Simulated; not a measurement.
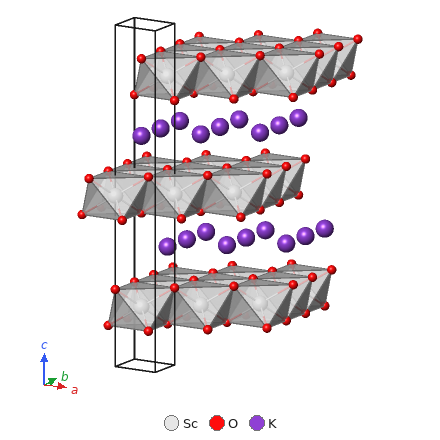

Polyhedra are drawn about Sc (bonds: O–Sc below 2.4 Å); other atoms are plain spheres.

The compound is KScO₂ (space group R-3m, No. 166), taken as the geometry relaxed with the program, DFT, PBE, plane waves, PAW.

Sharing among the drawn polyhedra:

```tsv
site	polyhedron	corner-sharing neighbours	edge-sharing	face-sharing	bond (Å)
Sc	ScO6 octahedron	0	6	0	2.17
```

They form layers of edge-sharing octahedra parallel to (001). Their corner atoms also have K as close neighbours (those links are not drawn).

Time and hardware: the PBE relaxation behind this (4 atoms in its input) took 14 s on 2 threads of Arm Neoverse V1, with a peak memory of 0.39 GiB. The host was shared, so the time is rough. The program was a development build.
